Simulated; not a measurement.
Take the following structure.

```
In P
1.0
     4.20628    0.00000    0.00000
    -2.10314    3.64274    0.00000
     0.00000    0.00000    6.90505
In P
2 2
Direct
  0.33333 0.66667 0.49983
  0.66667 0.33333 0.99983
  0.33333 0.66667 0.12517
  0.66667 0.33333 0.62517
```

Question: Before looking at a picture, describe the arrangement of atoms.

Answer: The material is InP. Symmetry: P6_3mc (No. 186), primitive hexagonal lattice. This arrangement goes by the name wurtzite. It has 4 atoms to the cell (2 In, 2 P). Each In atom has four P in a tetrahedral arrangement at 2.58 to 2.59 Å around it. The neighbours of P are four In in a tetrahedral arrangement at 2.58 to 2.59 Å. The bonds build a three-dimensional framework.

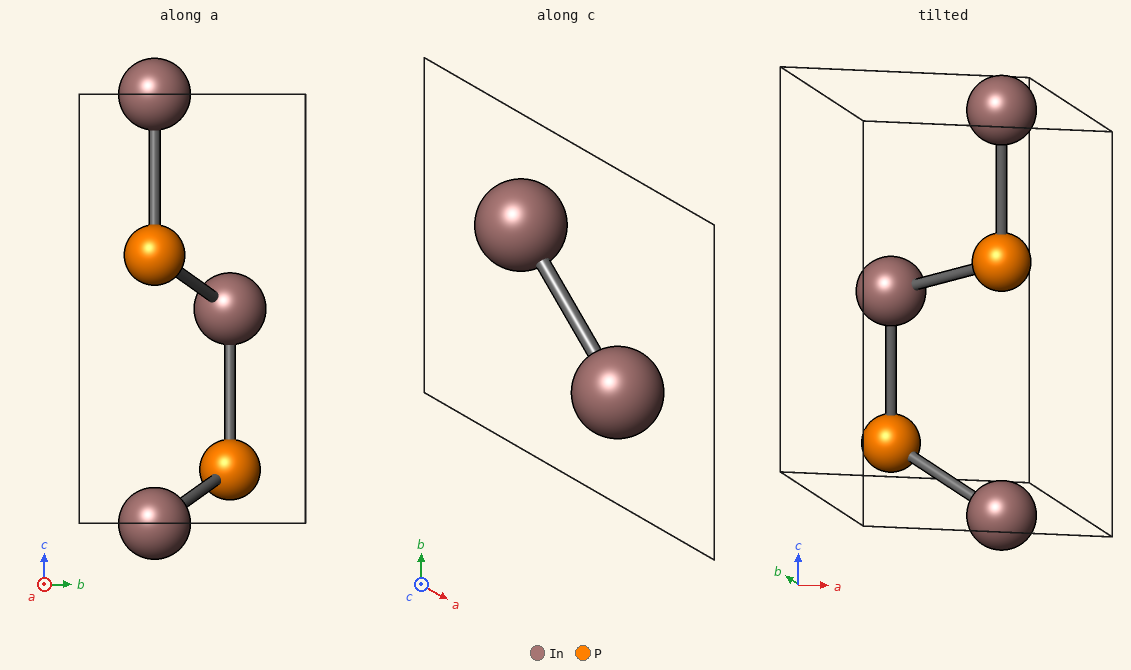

An orthographic ball-and-stick view of the structure, along the a axis, along the c axis and slightly off an axis. The parallelepiped is the conventional unit cell. Colours: indium brown, phosphorus orange.

The model was built from a structure listed in the Materials Project. Earlier steps of the study, as a rule a relaxation of our own, may have changed the cell and positions, so they can lie some per cent off the listed ones. It went into a calculation with the program.

Cost: a run of the PBE single point behind this (12 atoms in its input) took 4 s (wall time) on 4 threads of Arm Neoverse V1, with a peak memory of 0.71 GiB. Command: `dft run input.yaml --threads 4 --pin off --max-ram 10240MiB --backend cpu --events-out ev --progress --plain --runs-dir out`. The host was shared, and the program was a development build.
